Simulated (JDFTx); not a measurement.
Geometry relaxation of MnI2 (part 1 of 4)

The run: geometry relaxation of MnI2 (3 atoms in the cell). Method and program: Kohn-Sham DFT of a periodic cell, PBEsol, PseudoDojo-SR-PBEsol-0.4.1-standard, spin-polarised (JDFTx 1.7.0 (patched build)).

The structure derives from an entry of the Crystallography Open Database.

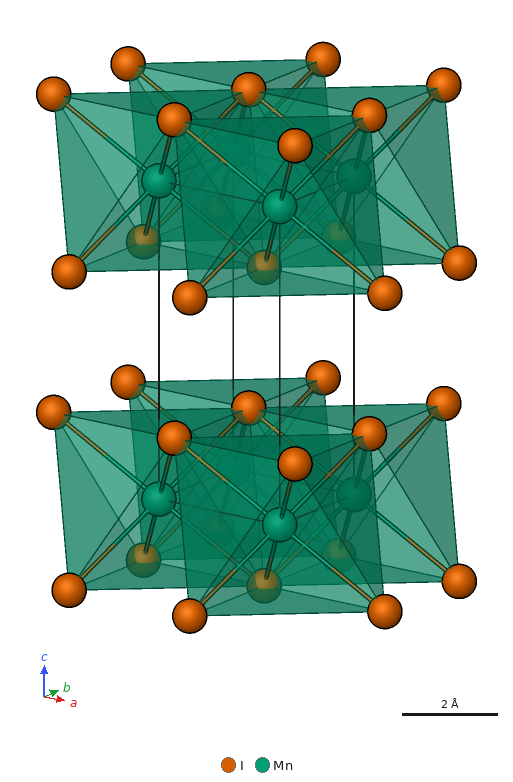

Fig. 1: The structure as given in the input (polyhedral view of the cell of the calculation, seen slightly off an axis; polyhedra are completed across the faces of the cell).

### Input file
```
include MnI2.lattice
coords-type Lattice
include MnI2.ionpos

ion-species pseudo/I.upf
ion-species pseudo/Mn.upf
elec-cutoff 48 384
elec-ex-corr gga-PBEsol
kpoint-folding 3 3 2
elec-smearing Fermi 0.0018374661
elec-n-bands 23
spintype z-spin
initial-magnetic-moments Mn 4
elec-initial-magnetization 4 no
electronic-SCF nIterations 100 energyDiffThreshold 1e-09
electronic-minimize nIterations 30 energyDiffThreshold 1e-7
forces-output-coords Cartesian
lattice-minimize nIterations 40 energyDiffThreshold 1e-6

dump-name run.$VAR
dump End Ecomponents EigStats BandEigs Kpoints Forces Stress
```

### File MnI2.lattice
```
lattice \
    7.8612606784    -3.9306303392     0.0000000000 \
    0.0000000000     6.8080514532     0.0000000000 \
    0.0000000000     0.0000000000    12.8879321699
```

### File MnI2.ionpos
```
ion I      0.6666666667     0.3333333333     0.7500000000 1
ion I      0.3333333333     0.6666666667     0.2500000000 1
ion Mn     0.0000000000     0.0000000000     0.0000000000 1
```

Hardware: 2 threads of Intel Xeon @ 2.90GHz (Ice Lake), 176 GiB of memory available, shared host.

Command:
```bash
jdftx -c 2 -i MnI2.in -o MnI2.out
```

### The program's output
```
*************** JDFTx 1.7.0 (patched build) ***************

Input parsed successfully to the following command list (including defaults):
[... the input with its defaults ...]

---------- Setting up symmetries ----------

Found 24 point-group symmetries of the bravais lattice
Found 12 space-group symmetries with basis
Applied RMS atom displacement 3.70583e-10 bohrs to make symmetries exact.

---------- Initializing the Grid ----------
R =
[      7.86126     -3.93063            0  ]
[            0      6.80805            0  ]
[            0            0      12.8879  ]
unit cell volume = 689.76
G =
[   0.799259   0.461453         -0  ]
[          0   0.922905          0  ]
[          0         -0   0.487525  ]
Minimum fftbox size, Smin = [  72  72  116  ]
Chosen fftbox size, S = [  72  72  120  ]

---------- Initializing tighter grid for wavefunction operations ----------
R =
[      7.86126     -3.93063            0  ]
[            0      6.80805            0  ]
[            0            0      12.8879  ]
unit cell volume = 689.76
G =
[   0.799259   0.461453         -0  ]
[          0   0.922905          0  ]
[          0         -0   0.487525  ]
Minimum fftbox size, Smin = [  52  52  84  ]
Chosen fftbox size, S = [  54  54  84  ]

---------- Exchange Correlation functional ----------
Initalized PBEsol GGA exchange.
Initalized PBEsol GGA correlation.

---------- Setting up pseudopotentials ----------
Width of ionic core gaussian charges (only for fluid interactions / plotting) set to 0

Reading pseudopotential file 'pseudo/I.upf':
  'I' pseudopotential, 'PBESOL' functional
  Generated using ONCVPSP code by D. R. Hamann
  7 valence electrons, 2 orbitals, 6 projectors, 1001 radial grid points, with lMax = 2
    5S    l: 0   occupation:  2.0   eigenvalue: -0.641221
    5P    l: 1   occupation:  5.0   eigenvalue: -0.260836
  Core radius for overlap checks: 2.24 bohrs.

Reading pseudopotential file 'pseudo/Mn.upf':
  'Mn' pseudopotential, 'PBESOL' functional
  Generated using ONCVPSP code by D. R. Hamann
  15 valence electrons, 4 orbitals, 6 projectors, 1001 radial grid points, with lMax = 2
    3S    l: 0   occupation:  2.0   eigenvalue: -3.147368
    3P    l: 1   occupation:  6.0   eigenvalue: -2.002196
    3D    l: 2   occupation:  5.0   eigenvalue: -0.249683
    4S    l: 0   occupation:  2.0   eigenvalue: -0.188339
  Core radius for overlap checks: 1.55 bohrs.

Initialized 2 species with 3 total atoms.

Folded 1 k-points by 3x3x2 to 18 k-points.

---------- Setting up k-points, bands, fillings ----------
Reduced to 6 k-points under symmetry.
Computing the number of bands and number of electrons
Calculating initial fillings.
nElectrons:  29.000000   nBands: 23   nStates: 12

----- Setting up reduced wavefunction bases (one per k-point) -----
average nbasis = 10962.833 , ideal nbasis = 10956.053

---------- Setting up ewald sum ----------
Optimum gaussian width for ewald sums = 2.935098 bohr.
Real space sum over 1521 unit cells with max indices [  6  6  4  ]
Reciprocal space sum over 2873 terms with max indices [  6  6  8  ]

---------- Allocating electronic variables ----------
Initializing wave functions:  linear combination of atomic orbitals
Note: number of bands (23) exceeds available atomic orbitals (18)
I pseudo-atom occupations:   s ( 2 )  p ( 5 )
Mn (M=4) pseudo-atom majority spin occupations:   s ( 1 0.5 )  p ( 3 )  d ( 5 )
Mn (M=4) pseudo-atom minority spin occupations:   s ( 1 0 )  p ( 3 )  d ( 1.5 )
	FillingsUpdate:  mu: +1.591767833  nElectrons: 29.000000  magneticMoment: [ Abs: 0.51209  Tot: +0.51204 ]
LCAOMinimize: Iter:   0  F: -116.8856172554463058  |grad|_K:  4.193e-02  alpha:  1.000e+00
	FillingsUpdate:  mu: +1.506121337  nElectrons: 29.000000  magneticMoment: [ Abs: 0.31211  Tot: +0.30367 ]
LCAOMinimize: Iter:   1  F: -118.0764661727417177  |grad|_K:  4.057e-02  alpha:  1.008e-01  linmin: -6.195e-02  cgtest:  8.573e-01
LCAOMinimize: 	Wrong curvature in test step, increasing alphaT to 3.024151e-01.
[... 50 lines of inner loops ...]
LCAOMinimize: Iter:  16  F: -127.1059019275189712  |grad|_K:  2.696e-06  alpha:  4.543e-01  linmin:  5.947e-04  cgtest:  1.346e-02
	FillingsUpdate:  mu: +0.211778042  nElectrons: 29.000000  magneticMoment: [ Abs: 5.00009  Tot: +4.99999 ]
LCAOMinimize: Iter:  17  F: -127.1059019466635931  |grad|_K:  7.799e-07  alpha:  8.306e-01  linmin: -2.539e-05  cgtest:  2.168e-03
LCAOMinimize: Converged (|Delta F|<1.000000e-06 for 2 iters).

--------- Lattice Minimization ---------

-------- Electronic minimization -----------
Will mix electronic density at each iteration.
	FillingsUpdate:  mu: +0.211778042  nElectrons: 29.000000  magneticMoment: [ Abs: 5.00009  Tot: +4.99999 ]
	FillingsUpdate:  mu: +0.201403544  nElectrons: 29.000000  magneticMoment: [ Abs: 5.00009  Tot: +4.99999 ]
SCF: Cycle:  0   F: -127.118978516946683   dF: -1.308e-02   |Residual|: 1.339e-01   |deigs|: 1.185e-01
	FillingsUpdate:  mu: +0.198086798  nElectrons: 29.000000  magneticMoment: [ Abs: 5.00328  Tot: +4.99984 ]
SCF: Cycle:  1   F: -127.179722055905160   dF: -6.074e-02   |Residual|: 6.010e-02   |deigs|: 7.601e-03
	FillingsUpdate:  mu: +0.194487506  nElectrons: 29.000000  magneticMoment: [ Abs: 5.00056  Tot: +4.99992 ]
SCF: Cycle:  2   F: -127.193592713396313   dF: -1.387e-02   |Residual|: 2.058e-02   |deigs|: 5.160e-03
	FillingsUpdate:  mu: +0.197478408  nElectrons: 29.000000  magneticMoment: [ Abs: 5.00020  Tot: +4.99995 ]
SCF: Cycle:  3   F: -127.194793792012021   dF: -1.201e-03   |Residual|: 1.063e-02   |deigs|: 3.640e-03
	FillingsUpdate:  mu: +0.197815430  nElectrons: 29.000000  magneticMoment: [ Abs: 5.00057  Tot: +4.99998 ]
SCF: Cycle:  4   F: -127.194952307716449   dF: -1.585e-04   |Residual|: 4.931e-03   |deigs|: 4.405e-04
	FillingsUpdate:  mu: +0.197881305  nElectrons: 29.000000  magneticMoment: [ Abs: 5.00047  Tot: +4.99999 ]
SCF: Cycle:  5   F: -127.194983680098034   dF: -3.137e-05   |Residual|: 2.491e-03   |deigs|: 3.558e-04
	FillingsUpdate:  mu: +0.198173444  nElectrons: 29.000000  magneticMoment: [ Abs: 5.00030  Tot: +5.00000 ]
SCF: Cycle:  6   F: -127.194996103745609   dF: -1.242e-05   |Residual|: 1.226e-03   |deigs|: 3.190e-04
	FillingsUpdate:  mu: +0.198398690  nElectrons: 29.000000  magneticMoment: [ Abs: 5.00016  Tot: +5.00000 ]
SCF: Cycle:  7   F: -127.194999122020263   dF: -3.018e-06   |Residual|: 5.949e-04   |deigs|: 2.474e-04
	FillingsUpdate:  mu: +0.198440346  nElectrons: 29.000000  magneticMoment: [ Abs: 5.00016  Tot: +5.00000 ]
SCF: Cycle:  8   F: -127.194999659419864   dF: -5.374e-07   |Residual|: 2.101e-04   |deigs|: 5.376e-05
	FillingsUpdate:  mu: +0.198443835  nElectrons: 29.000000  magneticMoment: [ Abs: 5.00017  Tot: +5.00000 ]
SCF: Cycle:  9   F: -127.194999786744333   dF: -1.273e-07   |Residual|: 1.163e-04   |deigs|: 2.093e-05
	FillingsUpdate:  mu: +0.198458202  nElectrons: 29.000000  magneticMoment: [ Abs: 5.00017  Tot: +5.00000 ]
SCF: Cycle: 10   F: -127.194999836804683   dF: -5.006e-08   |Residual|: 4.680e-05   |deigs|: 3.027e-05
	FillingsUpdate:  mu: +0.198460300  nElectrons: 29.000000  magneticMoment: [ Abs: 5.00017  Tot: +5.00000 ]
SCF: Cycle: 11   F: -127.194999850521839   dF: -1.372e-08   |Residual|: 2.528e-05   |deigs|: 1.626e-05
	FillingsUpdate:  mu: +0.198459250  nElectrons: 29.000000  magneticMoment: [ Abs: 5.00017  Tot: +5.00000 ]
SCF: Cycle: 12   F: -127.194999856883726   dF: -6.362e-09   |Residual|: 1.560e-05   |deigs|: 5.350e-05
	FillingsUpdate:  mu: +0.198459937  nElectrons: 29.000000  magneticMoment: [ Abs: 5.00017  Tot: +5.00000 ]
SCF: Cycle: 13   F: -127.194999858087755   dF: -1.204e-09   |Residual|: 7.743e-06   |deigs|: 2.422e-05
	FillingsUpdate:  mu: +0.198461098  nElectrons: 29.000000  magneticMoment: [ Abs: 5.00017  Tot: +5.00000 ]
SCF: Cycle: 14   F: -127.194999858793253   dF: -7.055e-10   |Residual|: 3.476e-06   |deigs|: 2.343e-05
	FillingsUpdate:  mu: +0.198461465  nElectrons: 29.000000  magneticMoment: [ Abs: 5.00017  Tot: +5.00000 ]
SCF: Cycle: 15   F: -127.194999858898996   dF: -1.057e-10   |Residual|: 1.371e-06   |deigs|: 9.908e-06
SCF: Converged (|Delta E|<1.000000e-09 for 2 iters).

Setting wave functions to eigenvectors of Hamiltonian
# Lattice vectors:
R =
[      7.86126     -3.93063            0  ]
[            0      6.80805            0  ]
[            0            0      12.8879  ]
unit cell volume = 689.76

# Strain tensor in Cartesian coordinates:
[            0            0            0  ]
[            0            0            0  ]
[            0            0            0  ]

# Stress tensor in Cartesian coordinates [Eh/a0^3]:
[  5.09661e-05            0            0  ]
[            0  5.09661e-05            0  ]
[            0            0  8.48426e-05  ]

# Ionic positions in lattice coordinates:
ion I   0.666666666666667   0.333333333333333   0.750000000000000 1
ion I   0.333333333333333   0.666666666666667   0.250000000000000 1
ion Mn   0.000000000000000  -0.000000000000000   0.000000000000000 1

# Forces in Cartesian coordinates:
force I   0.000000000000000   0.000000000000000   0.010289903978290 1
force I  -0.000000000000000  -0.000000000000000  -0.010289903978290 1
force Mn  -0.000000000000000   0.000000000000000   0.000000000000000 1

# Energy components:
   Eewald =      -62.4176481693117964
       EH =       54.2511619033425063
     Eloc =     -151.7051641191947908
      Enl =       -3.7427116240292531
      Exc =      -26.0893475259442660
 Exc_core =        7.5279414186700171
       KE =       54.9807683191115260
-------------------------------------
     Etot =     -127.1949997973560755
       TS =        0.0000000615429181
-------------------------------------
        F =     -127.1949998588989956

LatticeMinimize: Iter:   0  F: -127.194999858898996  |grad|_K:  1.695e-02

#--- Lowdin population analysis ---
# oxidation-state I -0.392 -0.392
# magnetic-moments I +0.158 +0.158
# oxidation-state Mn +0.971
# magnetic-moments Mn +4.653

-------- Electronic minimization -----------
Will mix electronic density at each iteration.
	FillingsUpdate:  mu: +0.198461465  nElectrons: 29.000000  magneticMoment: [ Abs: 4.99193  Tot: +4.99175 ]
	FillingsUpdate:  mu: +0.199492684  nElectrons: 29.000000  magneticMoment: [ Abs: 5.00018  Tot: +5.00000 ]
SCF: Cycle:  0   F: -127.195274616598567   dF: -4.540e-06   |Residual|: 1.043e-03   |deigs|: 1.497e-05
	FillingsUpdate:  mu: +0.199285362  nElectrons: 29.000000  magneticMoment: [ Abs: 5.00018  Tot: +5.00000 ]
SCF: Cycle:  1   F: -127.195277782244460   dF: -3.166e-06   |Residual|: 4.122e-04   |deigs|: 2.690e-04
	FillingsUpdate:  mu: +0.199270231  nElectrons: 29.000000  magneticMoment: [ Abs: 5.00017  Tot: +5.00000 ]
SCF: Cycle:  2   F: -127.195278052422879   dF: -2.702e-07   |Residual|: 2.132e-04   |deigs|: 1.847e-05
	FillingsUpdate:  mu: +0.199260327  nElectrons: 29.000000  magneticMoment: [ Abs: 5.00017  Tot: +5.00000 ]
SCF: Cycle:  3   F: -127.195278154579455   dF: -1.022e-07   |Residual|: 9.715e-05   |deigs|: 9.606e-06
	FillingsUpdate:  mu: +0.199250572  nElectrons: 29.000000  magneticMoment: [ Abs: 5.00017  Tot: +5.00000 ]
SCF: Cycle:  4   F: -127.195278186219326   dF: -3.164e-08   |Residual|: 4.095e-05   |deigs|: 9.514e-06
	FillingsUpdate:  mu: +0.199246271  nElectrons: 29.000000  magneticMoment: [ Abs: 5.00017  Tot: +5.00000 ]
SCF: Cycle:  5   F: -127.195278191725819   dF: -5.506e-09   |Residual|: 2.137e-05   |deigs|: 5.690e-06
	FillingsUpdate:  mu: +0.199243620  nElectrons: 29.000000  magneticMoment: [ Abs: 5.00018  Tot: +5.00000 ]
SCF: Cycle:  6   F: -127.195278194175742   dF: -2.450e-09   |Residual|: 1.080e-05   |deigs|: 6.862e-06
	FillingsUpdate:  mu: +0.199241848  nElectrons: 29.000000  magneticMoment: [ Abs: 5.00018  Tot: +5.00000 ]
SCF: Cycle:  7   F: -127.195278194869630   dF: -6.939e-10   |Residual|: 3.052e-06   |deigs|: 3.647e-06
	FillingsUpdate:  mu: +0.199241629  nElectrons: 29.000000  magneticMoment: [ Abs: 5.00018  Tot: +5.00000 ]
SCF: Cycle:  8   F: -127.195278195029999   dF: -1.604e-10   |Residual|: 1.336e-06   |deigs|: 1.618e-06
SCF: Converged (|Delta E|<1.000000e-09 for 2 iters).

Setting wave functions to eigenvectors of Hamiltonian
LatticeMinimize: 	Wolfe criterion not satisfied: alpha: 1  (E-E0)/|gdotd0|: -0.968819  gdotd/gdotd0: 0.937827 (taking cubic step)

-------- Electronic minimization -----------
Will mix electronic density at each iteration.
	FillingsUpdate:  mu: +0.199241629  nElectrons: 29.000000  magneticMoment: [ Abs: 4.98369  Tot: +4.98351 ]
	FillingsUpdate:  mu: +0.194149322  nElectrons: 29.000000  magneticMoment: [ Abs: 5.00018  Tot: +5.00000 ]
SCF: Cycle:  0   F: -127.187167987783752   dF: +6.173e-03   |Residual|: 3.196e-02   |deigs|: 2.050e-04
	FillingsUpdate:  mu: +0.200019370  nElectrons: 29.000000  magneticMoment: [ Abs: 5.00027  Tot: +4.99999 ]
SCF: Cycle:  1   F: -127.194279213127686   dF: -7.111e-03   |Residual|: 1.842e-02   |deigs|: 7.340e-03
	FillingsUpdate:  mu: +0.199075007  nElectrons: 29.000000  magneticMoment: [ Abs: 5.00023  Tot: +4.99999 ]
SCF: Cycle:  2   F: -127.195331683261330   dF: -1.052e-03   |Residual|: 7.360e-03   |deigs|: 1.630e-03
	FillingsUpdate:  mu: +0.199871674  nElectrons: 29.000000  magneticMoment: [ Abs: 5.00021  Tot: +4.99999 ]
SCF: Cycle:  3   F: -127.195745001824648   dF: -4.133e-04   |Residual|: 3.742e-03   |deigs|: 6.903e-04
	FillingsUpdate:  mu: +0.200366009  nElectrons: 29.000000  magneticMoment: [ Abs: 5.00020  Tot: +5.00000 ]
SCF: Cycle:  4   F: -127.195772538263569   dF: -2.754e-05   |Residual|: 2.108e-03   |deigs|: 5.703e-04
	FillingsUpdate:  mu: +0.200745465  nElectrons: 29.000000  magneticMoment: [ Abs: 5.00020  Tot: +5.00000 ]
SCF: Cycle:  5   F: -127.195778626302072   dF: -6.088e-06   |Residual|: 9.389e-04   |deigs|: 3.676e-04
	FillingsUpdate:  mu: +0.200726421  nElectrons: 29.000000  magneticMoment: [ Abs: 5.00020  Tot: +5.00000 ]
SCF: Cycle:  6   F: -127.195780107867151   dF: -1.482e-06   |Residual|: 4.525e-04   |deigs|: 1.169e-04
	FillingsUpdate:  mu: +0.200771253  nElectrons: 29.000000  magneticMoment: [ Abs: 5.00018  Tot: +5.00000 ]
SCF: Cycle:  7   F: -127.195780433522245   dF: -3.257e-07   |Residual|: 2.197e-04   |deigs|: 5.539e-05
	FillingsUpdate:  mu: +0.200805996  nElectrons: 29.000000  magneticMoment: [ Abs: 5.00017  Tot: +5.00000 ]
SCF: Cycle:  8   F: -127.195780527608832   dF: -9.409e-08   |Residual|: 9.117e-05   |deigs|: 4.459e-05
	FillingsUpdate:  mu: +0.200803605  nElectrons: 29.000000  magneticMoment: [ Abs: 5.00018  Tot: +5.00000 ]
SCF: Cycle:  9   F: -127.195780553775919   dF: -2.617e-08   |Residual|: 3.895e-05   |deigs|: 1.185e-05
	FillingsUpdate:  mu: +0.200804492  nElectrons: 29.000000  magneticMoment: [ Abs: 5.00018  Tot: +5.00000 ]
SCF: Cycle: 10   F: -127.195780563332406   dF: -9.556e-09   |Residual|: 2.487e-05   |deigs|: 4.399e-06
	FillingsUpdate:  mu: +0.200806023  nElectrons: 29.000000  magneticMoment: [ Abs: 5.00018  Tot: +5.00000 ]
SCF: Cycle: 11   F: -127.195780565733770   dF: -2.401e-09   |Residual|: 8.875e-06   |deigs|: 4.168e-06
	FillingsUpdate:  mu: +0.200807574  nElectrons: 29.000000  magneticMoment: [ Abs: 5.00018  Tot: +5.00000 ]
SCF: Cycle: 12   F: -127.195780566705636   dF: -9.719e-10   |Residual|: 4.498e-06   |deigs|: 3.193e-06
	FillingsUpdate:  mu: +0.200807567  nElectrons: 29.000000  magneticMoment: [ Abs: 5.00018  Tot: +5.00000 ]
SCF: Cycle: 13   F: -127.195780566892850   dF: -1.872e-10   |Residual|: 2.247e-06   |deigs|: 2.111e-06
SCF: Converged (|Delta E|<1.000000e-09 for 2 iters).

Setting wave functions to eigenvectors of Hamiltonian
# Lattice vectors:
R =
[      7.85064     -3.92532            0  ]
[            0      6.79886            0  ]
[            0            0       12.859  ]
unit cell volume = 686.352

# Strain tensor in Cartesian coordinates:
[  -0.00135053            0            0  ]
[            0  -0.00135053            0  ]
[            0            0  -0.00224776  ]

# Stress tensor in Cartesian coordinates [Eh/a0^3]:
[  4.12081e-05            0            0  ]
[            0  4.12081e-05            0  ]
[            0            0  6.80322e-05  ]

# Ionic positions in lattice coordinates:
ion I   0.666666666666667   0.333333333333333   0.752396439578672 1
ion I   0.333333333333333   0.666666666666667   0.247603560421328 1
ion Mn   0.000000000000000  -0.000000000000000   0.000000000000000 1

# Forces in Cartesian coordinates:
force I   0.000000000000000  -0.000000000000000   0.008381005522446 1
force I  -0.000000000000000   0.000000000000000  -0.008381005522446 1
force Mn   0.000000000000000   0.000000000000000  -0.000000000000000 1

# Energy components:
   Eewald =      -62.2512096847206777
       EH =       54.4719722632375749
     Eloc =     -152.1011292207201677
      Enl =       -3.7380628593485050
      Exc =      -26.0958657870420971
 Exc_core =        7.5279414995389580
       KE =       54.9905732986876501
-------------------------------------
     Etot =     -127.1957804903672695
       TS =        0.0000000765255793
-------------------------------------
        F =     -127.1957805668928501

LatticeMinimize: Iter:   1  F: -127.195780566892850  |grad|_K:  1.374e-02  alpha:  3.000e+00  linmin: -2.551e-01

#--- Lowdin population analysis ---
# oxidation-state I -0.389 -0.389
# magnetic-moments I +0.161 +0.161
# oxidation-state Mn +0.966
# magnetic-moments Mn +4.644
```
